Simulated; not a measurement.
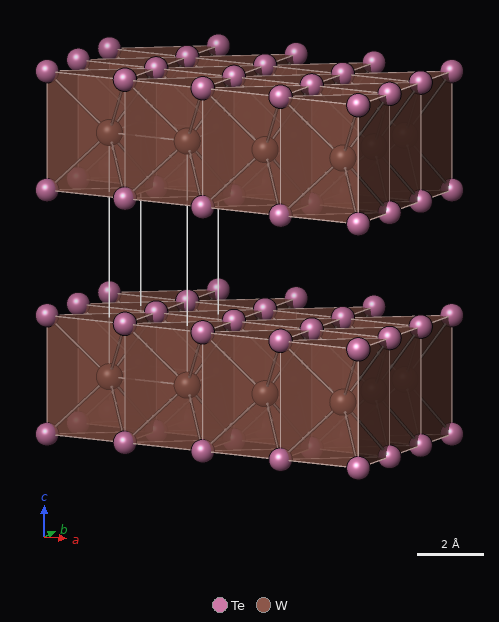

Fig. 1: The starting structure (polyhedral view of the cell of the calculation, repeated 3 × 2 × 1, seen slightly off an axis; polyhedra are completed across the faces of the cell).

**Geometry relaxation of WTe2 (part 1 of 2)**

The run: geometry relaxation of WTe2 (3 atoms in the cell). Method and program: DFT PBEsol+D3(BJ), scalar-relativistic, plane waves, PAW, no spin polarisation.

The structure derives from a Materials Project entry.

Output
```
Engine: dft, aarch64-unknown-linux-gnu
Pseudopotentials: kind: paw
Pseudopotential: Te, paw, valence charge 16, recommended cutoff 420 eV (normal), Te.paw
Pseudopotential: W, paw, valence charge 14, recommended cutoff 420 eV (normal), W.paw
Functional definition: PBEsol
  exchange = pbesol_x
  correlation = pbesol_c
Crystal: 3 atoms, lattice volume = 76.740 Å³
Basis set: ecut = 420 eV, 1501 PW (Γ), exchange–correlation on 48×48×108 points (8 copies of the dense FFT grid, shifted against one another)
Bands: 28, of which v1, the nominal top of the filled ones, is band 23 counted from 1 (22 counted from 0)
Symmetry: 12 space group operations
Space group: P-6m2 (ITA 187), of the structure as read, at distance tolerance 4.2e-5 Å
k-points: 36 of 324 (time reversal used)
Non-local potential: Te, projectors of the file, l = 0: 2, l = 1: 2, l = 2: 2, l = 3: 2
Non-local potential: W, projectors of the file, l = 0: 3, l = 1: 2, l = 2: 2, l = 3: 1
PAW form: soft (Blöchl's): semilocal exchange-correlation on the pseudo side does not see the compensation charge
PAW frozen core: Te, regenerated for the run's functional, and the local potential with it (the file was generated under x = pbe(κ = 0.804, μ = 0.2195149727645171), c = pbe(β = 0.06672455060314922))
PAW frozen core: W, regenerated for the run's functional, and the local potential with it (the file was generated under x = pbe(κ = 0.804, μ = 0.2195149727645171), c = pbe(β = 0.06672455060314922))
PAW one-centre angular grid: Te, 590 points (default); XC on 64 Gauss nodes
PAW one-centre angular grid: W, 590 points (default); XC on 64 Gauss nodes
Initial density: superposition of atomic densities (neutral atoms: chi_scale 0, normalization atom), corrected by the library's trained network
Initial wavefunctions: pseudopotential atomic-orbital guess
Functional: x = pbesol(κ = 0.804, μ = 0.12345679012345678), c = pbesol(β = 0.046)
SCF iter   1: F=—  HF=-24061.269513 eV  |F-HF|=—  |Δ(HF+E_count)|=         —  Δρ=4.86e-3  dr2=2.85e-2  ethr=1.77e-3  ⟨swp⟩=6.8  Hψ=5080  notcnv=0
preconditioner: auto → Resta (q_TF=auto, 2.505 Å⁻¹)  ε∞=6.2  [insulator: Δε(μ)=0.978 eV  Ē_g=7.920 eV  σ=0.020 eV  W_gap=1.00  n_scr=22 (ndim 8)  ℏωp=18.0 eV  f_vac=0.086  D(μ)=0.00/eV (n_scr^D=0)  ε∞_Penn≈6.2]
SCF iter   2: F=—  HF=-24061.268202 eV  |F-HF|=—  |Δ(HF+E_count)|=   1.31e-3  Δρ=2.84e-3  dr2=5.54e-3  ethr=6.19e-5  ⟨swp⟩=2.4  Hψ=1473  notcnv=0  defer=36
SCF iter   3: F=—  HF=-24061.268486 eV  |F-HF|=—  |Δ(HF+E_count)|=   2.84e-4  Δρ=1.04e-3  dr2=2.53e-3  ethr=1.20e-5  ⟨swp⟩=2.0  Hψ=1369  notcnv=0  defer=36
SCF iter   4: F=—  HF=-24061.268323 eV  |F-HF|=—  |Δ(HF+E_count)|=   1.63e-4  Δρ=2.58e-4  dr2=9.92e-5  ethr=5.51e-6  ⟨swp⟩=2.0  Hψ=1287  notcnv=0  defer=36
SCF iter   5: F=—  HF=-24061.268347 eV  |F-HF|=—  |Δ(HF+E_count)|=   2.36e-5  Δρ=9.43e-5  dr2=1.37e-5  ethr=2.16e-7  ⟨swp⟩=2.0  Hψ=1272  notcnv=0  defer=36
SCF iter   6: F=—  HF=-24061.268357 eV  |F-HF|=—  |Δ(HF+E_count)|=   1.05e-5  Δρ=2.31e-5  dr2=4.95e-7  ethr=2.97e-8  ⟨swp⟩=2.0  Hψ=1270  notcnv=0  defer=36
SCF iter   7: F=-24061.268359 eV  HF=-24061.268359 eV  |F-HF|=7.38e-8  |Δ(HF+E_count)|=   1.47e-6  Δρ=5.27e-6  dr2=2.80e-8  ethr=2.17e-10  ⟨swp⟩=15.1  Hψ=7242  notcnv=0
SCF 1 converged in 7 iterations: F = -24061.268359 eV  dr2 = 2.80e-8
  greatest PAW one-centre occupation: 1.000 electrons in one spin orbital (limit 2), on the W atom at site 2 (counted from 0), in its partial waves of l = 0
relax step   1: F+E_penalty+E_count = -24061.26835875 eV  Δ(F+E_penalty+E_count) = +0.000e0 eV  max|allowed force component| = 1.949e-2 eV/Å  Δτ_max = 0.0000 Å  P = -0.100 GPa  Ω = 76.740 Å³  (7 SCF iters, dr2 threshold 1.00e-7 eV, accepted)
Crystal: 3 atoms, lattice volume = 75.656 Å³
Basis set: ecut = 420 eV, 1453 PW (Γ), exchange–correlation on 48×48×108 points (8 copies of the dense FFT grid, shifted against one another)
Initial density: handed on by an earlier stage of this run
Initial wavefunctions: those handed on with the density
iter 1 solved again at ethr=3.98e-6 eV; its pass at ethr=3.10e-3 eV (dr2=1.83e-3 eV) is discarded
SCF iter   1: F=—  HF=-24061.268070 eV  |F-HF|=—  |Δ(HF+E_count)|=         —  Δρ=1.58e-3  dr2=1.82e-3  ethr=3.98e-6  ⟨swp⟩=2.0  Hψ=6249  notcnv=0
preconditioner: auto → Resta (q_TF=auto, 2.511 Å⁻¹)  ε∞=6.2  [insulator: Δε(μ)=0.879 eV  Ē_g=7.921 eV  σ=0.020 eV  W_gap=1.00  n_scr=22 (ndim 8)  ℏωp=18.1 eV  f_vac=0.074  D(μ)=0.00/eV (n_scr^D=0)  ε∞_Penn≈6.2]
SCF iter   2: F=—  HF=-24061.267794 eV  |F-HF|=—  |Δ(HF+E_count)|=   2.76e-4  Δρ=7.84e-4  dr2=4.48e-4  ethr=3.96e-6  ⟨swp⟩=2.0  Hψ=1067  notcnv=0
SCF iter   3: F=—  HF=-24061.267754 eV  |F-HF|=—  |Δ(HF+E_count)|=   4.00e-5  Δρ=4.21e-4  dr2=1.22e-4  ethr=9.74e-7  ⟨swp⟩=1.7  Hψ=1184  notcnv=0
SCF iter   4: F=—  HF=-24061.267754 eV  |F-HF|=—  |Δ(HF+E_count)|=   2.57e-8  Δρ=7.24e-5  dr2=1.11e-5  ethr=2.64e-7  ⟨swp⟩=2.1  Hψ=1235  notcnv=0
SCF iter   5: F=—  HF=-24061.267759 eV  |F-HF|=—  |Δ(HF+E_count)|=   4.49e-6  Δρ=3.13e-5  dr2=1.57e-6  ethr=2.40e-8  ⟨swp⟩=2.0  Hψ=1232  notcnv=0
SCF iter   6: F=-24061.267760 eV  HF=-24061.267760 eV  |F-HF|=8.74e-9  |Δ(HF+E_count)|=   1.30e-6  Δρ=6.47e-6  dr2=6.02e-8  ethr=6.52e-10  ⟨swp⟩=11.6  Hψ=7269  notcnv=0
SCF 2 converged in 6 iterations: F = -24061.267760 eV  dr2 = 6.02e-8
relax step   2: F+E_penalty+E_count = -24061.26775999 eV  Δ(F+E_penalty+E_count) = +5.988e-4 eV  max|allowed force component| = 1.114e-1 eV/Å  Δτ_max = 0.0294 Å  P = -0.100 GPa  Ω = 75.656 Å³  energy of the carried Pulay correction = +2.460e-4 eV  (6 SCF iters, dr2 threshold 3.00e-7 eV, rejected (line search))
Crystal: 3 atoms, lattice volume = 76.446 Å³
Basis set: ecut = 420 eV, 1477 PW (Γ), exchange–correlation on 48×48×108 points (8 copies of the dense FFT grid, shifted against one another)
iter 1 solved again at ethr=2.09e-6 eV; its pass at ethr=3.10e-3 eV (dr2=9.64e-4 eV) is discarded
SCF iter   1: F=—  HF=-24061.269372 eV  |F-HF|=—  |Δ(HF+E_count)|=         —  Δρ=1.12e-3  dr2=1.00e-3  ethr=2.09e-6  ⟨swp⟩=2.6  Hψ=5346  notcnv=0
preconditioner: auto → Resta (q_TF=auto, 2.507 Å⁻¹)  ε∞=6.2  [insulator: Δε(μ)=0.926 eV  Ē_g=7.910 eV  σ=0.020 eV  W_gap=1.00  n_scr=22 (ndim 8)  ℏωp=18.0 eV  f_vac=0.086  D(μ)=0.00/eV (n_scr^D=0)  ε∞_Penn≈6.2]
SCF iter   2: F=—  HF=-24061.269223 eV  |F-HF|=—  |Δ(HF+E_count)|=   1.49e-4  Δρ=5.34e-4  dr2=2.23e-4  ethr=2.09e-6  ⟨swp⟩=2.0  Hψ=1109  notcnv=0
SCF iter   3: F=—  HF=-24061.269201 eV  |F-HF|=—  |Δ(HF+E_count)|=   2.16e-5  Δρ=3.07e-4  dr2=6.41e-5  ethr=4.86e-7  ⟨swp⟩=1.7  Hψ=1062  notcnv=0
SCF iter   4: F=—  HF=-24061.269196 eV  |F-HF|=—  |Δ(HF+E_count)|=   4.94e-6  Δρ=5.04e-5  dr2=5.67e-6  ethr=1.39e-7  ⟨swp⟩=2.0  Hψ=1272  notcnv=0
SCF iter   5: F=—  HF=-24061.269197 eV  |F-HF|=—  |Δ(HF+E_count)|=   1.06e-6  Δρ=2.01e-5  dr2=6.53e-7  ethr=1.23e-8  ⟨swp⟩=2.0  Hψ=1241  notcnv=0
SCF iter   6: F=—  HF=-24061.269198 eV  |F-HF|=—  |Δ(HF+E_count)|=   7.58e-7  Δρ=4.58e-6  dr2=3.16e-8  ethr=1.42e-9  ⟨swp⟩=2.1  Hψ=1350  notcnv=0
SCF iter   7: F=—  HF=-24061.269198 eV  |F-HF|=—  |Δ(HF+E_count)|=   3.15e-8  Δρ=1.12e-6  dr2=8.20e-10  ethr=6.87e-11  ⟨swp⟩=2.1  Hψ=1541  notcnv=0
SCF iter   8: F=—  HF=-24061.269198 eV  |F-HF|=—  |Δ(HF+E_count)|=  7.46e-10  Δρ=3.03e-7  dr2=9.78e-11  ethr=1.78e-12  ⟨swp⟩=2.1  Hψ=1638  notcnv=0
SCF iter   9: F=-24061.269198 eV  HF=-24061.269198 eV  |F-HF|=3.64e-12  |Δ(HF+E_count)|=  1.82e-11  Δρ=6.24e-8  dr2=3.05e-12  ethr=1.00e-12  ⟨swp⟩=7.0  Hψ=4712  notcnv=0
SCF 3 converged in 9 iterations: F = -24061.269198 eV  dr2 = 3.05e-12
relax step   3: F+E_penalty+E_count = -24061.26919818 eV  Δ(F+E_penalty+E_count) = -8.394e-4 eV  max|allowed force component| = 1.202e-2 eV/Å  Δτ_max = 0.0088 Å  P = -0.073 GPa  Ω = 76.446 Å³  energy of the carried Pulay correction = +6.633e-5 eV  (9 SCF iters, accepted)
Crystal: 3 atoms, lattice volume = 76.084 Å³
iter 1 solved again at ethr=9.97e-8 eV; its pass at ethr=3.10e-3 eV (dr2=4.58e-5 eV) is discarded
SCF iter   1: F=—  HF=-24061.269285 eV  |F-HF|=—  |Δ(HF+E_count)|=         —  Δρ=2.89e-4  dr2=5.48e-5  ethr=9.97e-8  ⟨swp⟩=3.0  Hψ=5444  notcnv=0
preconditioner: auto → Resta (q_TF=auto, 2.509 Å⁻¹)  ε∞=6.2  [insulator: Δε(μ)=0.912 eV  Ē_g=7.926 eV  σ=0.020 eV  W_gap=1.00  n_scr=22 (ndim 8)  ℏωp=18.1 eV  f_vac=0.082  D(μ)=0.00/eV (n_scr^D=0)  ε∞_Penn≈6.2]
SCF iter   2: F=—  HF=-24061.269275 eV  |F-HF|=—  |Δ(HF+E_count)|=   9.53e-6  Δρ=1.59e-4  dr2=1.84e-5  ethr=9.97e-8  ⟨swp⟩=1.9  Hψ=1188  notcnv=0
SCF iter   3: F=—  HF=-24061.269271 eV  |F-HF|=—  |Δ(HF+E_count)|=   4.71e-6  Δρ=3.56e-5  dr2=1.92e-6  ethr=3.99e-8  ⟨swp⟩=2.0  Hψ=1232  notcnv=0
SCF iter   4: F=—  HF=-24061.269271 eV  |F-HF|=—  |Δ(HF+E_count)|=   6.73e-8  Δρ=1.65e-5  dr2=7.94e-7  ethr=4.18e-9  ⟨swp⟩=2.0  Hψ=1252  notcnv=0
SCF iter   5: F=—  HF=-24061.269271 eV  |F-HF|=—  |Δ(HF+E_count)|=   7.66e-8  Δρ=6.84e-6  dr2=7.82e-8  ethr=1.73e-9  ⟨swp⟩=2.0  Hψ=1192  notcnv=0
SCF iter   6: F=-24061.269271 eV  HF=-24061.269271 eV  |F-HF|=2.33e-9  |Δ(HF+E_count)|=   6.75e-8  Δρ=1.89e-6  dr2=6.20e-9  ethr=8.03e-11  ⟨swp⟩=9.6  Hψ=6344  notcnv=0
SCF 4 converged in 6 iterations: F = -24061.269271 eV  dr2 = 6.20e-9
relax step   4: F+E_penalty+E_count = -24061.26927096 eV  Δ(F+E_penalty+E_count) = -7.279e-5 eV  max|allowed force component| = 1.023e-2 eV/Å  Δτ_max = 0.0055 Å  P = +0.093 GPa  Ω = 76.084 Å³  energy of the carried Pulay correction = +1.483e-4 eV  (6 SCF iters, dr2 threshold 3.69e-8 eV, rejected (line search))
Crystal: 3 atoms, lattice volume = 76.283 Å³
iter 1 solved again at ethr=2.90e-8 eV; its pass at ethr=3.10e-3 eV (dr2=1.33e-5 eV) is discarded
SCF iter   1: F=—  HF=-24061.269320 eV  |F-HF|=—  |Δ(HF+E_count)|=         —  Δρ=1.49e-4  dr2=1.57e-5  ethr=2.90e-8  ⟨swp⟩=3.0  Hψ=5447  notcnv=0
preconditioner: auto → Resta (q_TF=auto, 2.508 Å⁻¹)  ε∞=6.2  [insulator: Δε(μ)=0.917 eV  Ē_g=7.919 eV  σ=0.020 eV  W_gap=1.00  n_scr=22 (ndim 8)  ℏωp=18.0 eV  f_vac=0.084  D(μ)=0.00/eV (n_scr^D=0)  ε∞_Penn≈6.2]
SCF iter   2: F=—  HF=-24061.269315 eV  |F-HF|=—  |Δ(HF+E_count)|=   4.81e-6  Δρ=8.40e-5  dr2=5.00e-6  ethr=2.90e-8  ⟨swp⟩=1.7  Hψ=1138  notcnv=0
SCF iter   3: F=—  HF=-24061.269316 eV  |F-HF|=—  |Δ(HF+E_count)|=   9.38e-7  Δρ=1.26e-5  dr2=3.28e-7  ethr=1.09e-8  ⟨swp⟩=2.0  Hψ=1240  notcnv=0
SCF iter   4: F=—  HF=-24061.269317 eV  |F-HF|=—  |Δ(HF+E_count)|=   8.98e-7  Δρ=7.67e-6  dr2=1.08e-7  ethr=7.13e-10  ⟨swp⟩=2.0  Hψ=1235  notcnv=0
SCF iter   5: F=—  HF=-24061.269317 eV  |F-HF|=—  |Δ(HF+E_count)|=   2.56e-8  Δρ=4.53e-6  dr2=5.43e-8  ethr=2.35e-10  ⟨swp⟩=2.0  Hψ=1295  notcnv=0
SCF iter   6: F=—  HF=-24061.269317 eV  |F-HF|=—  |Δ(HF+E_count)|=   6.21e-9  Δρ=1.67e-6  dr2=6.68e-9  ethr=1.18e-10  ⟨swp⟩=2.0  Hψ=1172  notcnv=0
SCF iter   7: F=—  HF=-24061.269317 eV  |F-HF|=—  |Δ(HF+E_count)|=   2.14e-9  Δρ=3.46e-7  dr2=2.26e-10  ethr=1.45e-11  ⟨swp⟩=2.0  Hψ=1206  notcnv=0
SCF iter   8: F=-24061.269317 eV  HF=-24061.269317 eV  |F-HF|=3.64e-12  |Δ(HF+E_count)|=  1.35e-10  Δρ=4.79e-8  dr2=2.69e-12  ethr=1.00e-12  ⟨swp⟩=5.4  Hψ=5167  notcnv=0
SCF 5 converged in 8 iterations: F = -24061.269317 eV  dr2 = 2.69e-12
relax step   5: F+E_penalty+E_count = -24061.26931685 eV  Δ(F+E_penalty+E_count) = -1.187e-4 eV  max|allowed force component| = 2.042e-3 eV/Å  Δτ_max = 0.0026 Å  P = -0.011 GPa  Ω = 76.283 Å³  energy of the carried Pulay correction = +1.032e-4 eV  (8 SCF iters, accepted)
Basis set: ecut = 420 eV, 1453 PW (Γ), exchange–correlation on 48×48×100 points (8 copies of the dense FFT grid, shifted against one another)
Initial wavefunctions: pseudopotential atomic-orbital guess (no wavefunctions were taken with the density)
iter 1 solved again at ethr=7.93e-8 eV; its pass at ethr=3.10e-3 eV (dr2=3.65e-5 eV) is discarded
SCF iter   1: F=—  HF=-24061.269223 eV  |F-HF|=—  |Δ(HF+E_count)|=         —  Δρ=1.07e-5  dr2=1.23e-8  ethr=7.93e-8  ⟨swp⟩=3.3  Hψ=7579  notcnv=0
preconditioner: auto → Resta (q_TF=auto, 2.508 Å⁻¹)  ε∞=6.2  [insulator: Δε(μ)=0.918 eV  Ē_g=7.919 eV  σ=0.020 eV  W_gap=1.00  n_scr=22 (ndim 8)  ℏωp=18.0 eV  f_vac=0.084  D(μ)=0.00/eV (n_scr^D=0)  ε∞_Penn≈6.2]
SCF iter   2: F=—  HF=-24061.269215 eV  |F-HF|=—  |Δ(HF+E_count)|=   7.52e-6  Δρ=5.46e-6  dr2=3.32e-9  ethr=2.68e-11  ⟨swp⟩=3.1  Hψ=2134  notcnv=0
SCF iter   3: F=—  HF=-24061.269215 eV  |F-HF|=—  |Δ(HF+E_count)|=   2.39e-9  Δρ=9.95e-7  dr2=5.09e-10  ethr=7.21e-12  ⟨swp⟩=2.0  Hψ=1830  notcnv=0
SCF iter   4: F=—  HF=-24061.269215 eV  |F-HF|=—  |Δ(HF+E_count)|=  2.91e-11  Δρ=3.18e-7  dr2=6.00e-11  ethr=1.11e-12  ⟨swp⟩=2.0  Hψ=1134  notcnv=0
SCF iter   5: F=-24061.269215 eV  HF=-24061.269215 eV  |F-HF|=7.28e-12  |Δ(HF+E_count)|=  3.64e-12  Δρ=5.46e-8  dr2=1.56e-12  ethr=1.00e-12  ⟨swp⟩=6.6  Hψ=4463  notcnv=0
SCF 6 converged in 5 iterations: F = -24061.269215 eV  dr2 = 1.56e-12
relax step   6: F+E_penalty+E_count = -24061.26921538 eV  Δ(F+E_penalty+E_count) = +1.015e-4 eV  max|allowed force component| = 2.034e-3 eV/Å  Δτ_max = 0.0000 Å  P = -0.011 GPa  Ω = 76.283 Å³  stress off target by 2.35e-2 GPa  SCF on the basis re-selected at this cell (its energy is not comparable with the rows above)  (5 SCF iters)
```

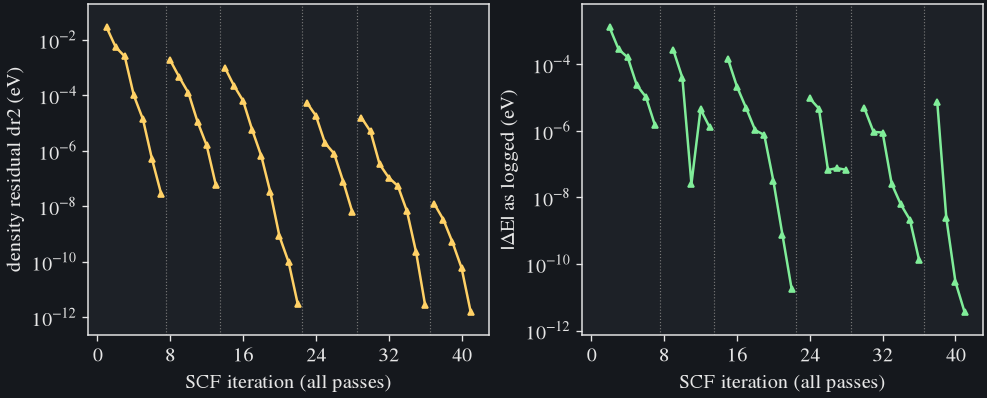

Fig. 2: Convergence of the self-consistent field: density residual dr2 and size of the energy change against the SCF iteration. The dotted lines part the SCF passes of the relaxation: geometry steps, rejected trials and re-solves on a re-selected basis. The 6 passes take 5 to 9 iterations each, 41 in all.

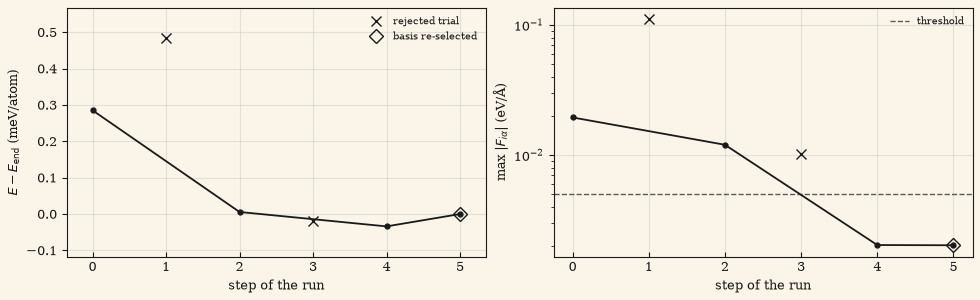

Fig. 3: Progress of the relaxation, step by step (the first geometry is step 0 here and step 1 in the log).

Cost: the PBEsol+D3(BJ) cell relaxation behind this (3 atoms in its input) took 85 s of wall time on one thread of Arm Neoverse N1, with a peak memory of 0.36 GiB. The command was `dft run input.yaml --threads 1 --pin off --max-ram 2048MiB --backend cpu --events-out ev --progress --plain --runs-dir out`. The host was shared with other jobs. The program was a development build.
